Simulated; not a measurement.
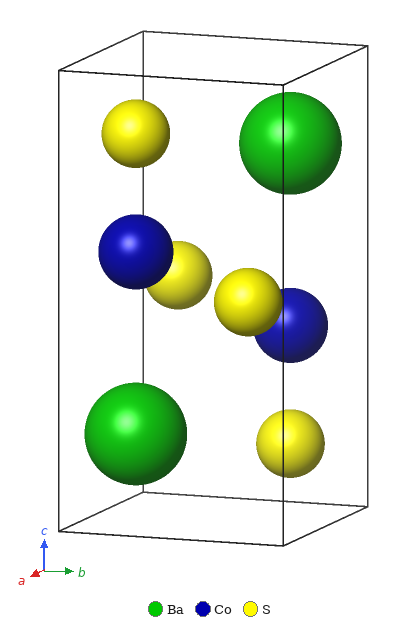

The figure gives a spheres-only picture of the atoms, viewed slightly off an axis. The lines enclose the simulation cell; boundary atoms appear with their images.

```xyz
8
Lattice="3.2677 3.2938 0.0000 3.2677 -3.2938 0.0000 0.0000 0.0000 -9.0713" Properties=species:S:1:pos:R:3 pbc="T T T"
Ba    3.2677   -1.6469   -7.2743
Ba    3.2677    1.6469   -1.7970
Co    3.2677   -1.6469   -3.6902
Co    3.2677    1.6469   -5.3811
S     3.2677   -1.6469   -1.3643
S     3.2677    1.6469   -7.7070
S     4.9016    0.0000   -4.5357
S     1.6339    0.0000   -4.5357
```

The calculation: unnamed code, DFT, PAW plane waves, r2SCAN, with a basis cut at 500 eV, k-points on a 5×5×3 grid, Fermi-Dirac smearing of 0.1 eV, collinear spins. The state is ferromagnetic.

Question: Predict the Bader charges.

Answer: Ba +1.51 e; Co +0.89 e; S -1.31 to -1.09 e.

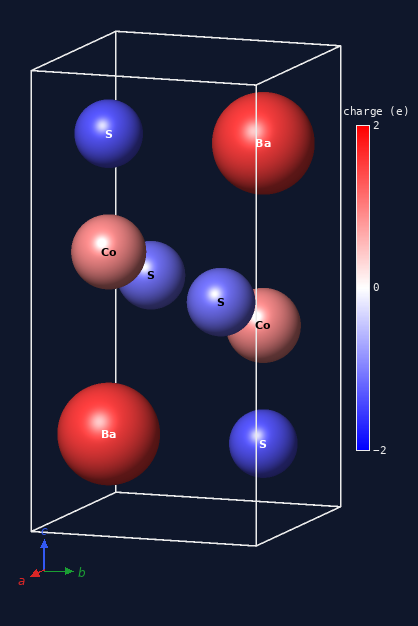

The atoms coloured by those charges.

Origin: a structure as deposited in the Crystallography Open Database, scaled to 104.5 % of the listed volume; unrelaxed. The program was used for an electronic-structure calculation on it.

The run behind this (8 atoms in its input) needed 8.8 min of wall time on one thread (processor not recorded). The program was a development build.
